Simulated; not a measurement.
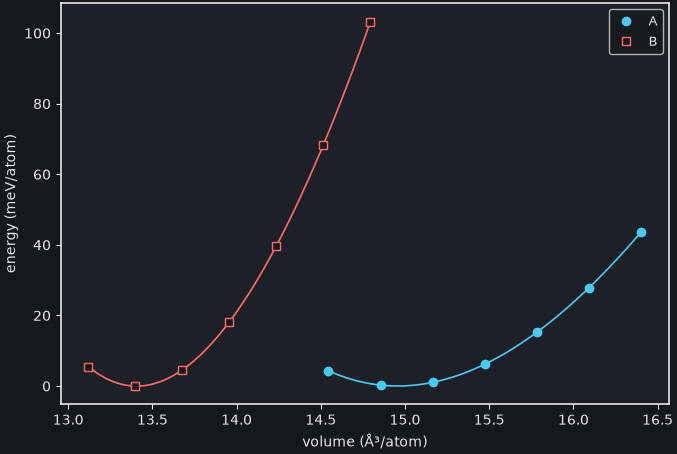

The figure compares two calculations of the energy against volume, each curve from its own zero. The first is for TiRh₃, space group Pm-3m (No. 221).

The cell holds 4 atoms.

Calculation: plane-wave DFT, no spin polarisation; energies at scaled volumes of the given cell, shape and fractions fixed, counted from the fit's minimum, third-order Birch-Murnaghan fit. Level: LDA.

- k mesh: 7×7×7
- occupations: Fermi–Dirac
- smearing width: 0.05 eV
- potentials: built-in PAW
- wave cutoff: 420 eV
- density cutoff: 1680 eV

In the second, Rh is replaced by Al on all its sites, which gives TiAl₃ in the same structure.

Which of A and B is the second calculation, and what did the change do?

A. The equilibrium volume rises from 13.41 to 14.96 Å³/atom (+12 %) and the bulk modulus falls from 278 to 117 GPa (−58 %).

V0 and the bulk modulus come from third-order Birch–Murnaghan fits.

Time and hardware: of two timed runs behind this (LDA equation of state; inputs of 4 atoms), the shorter took 4.9 s of wall time and the longer 13 s, on 2 threads of Intel Xeon 6975P-C (Granite Rapids) or Intel Xeon at 2.5 GHz (Skylake/Cascade Lake). The hosts were shared with other jobs. The program was a development build.
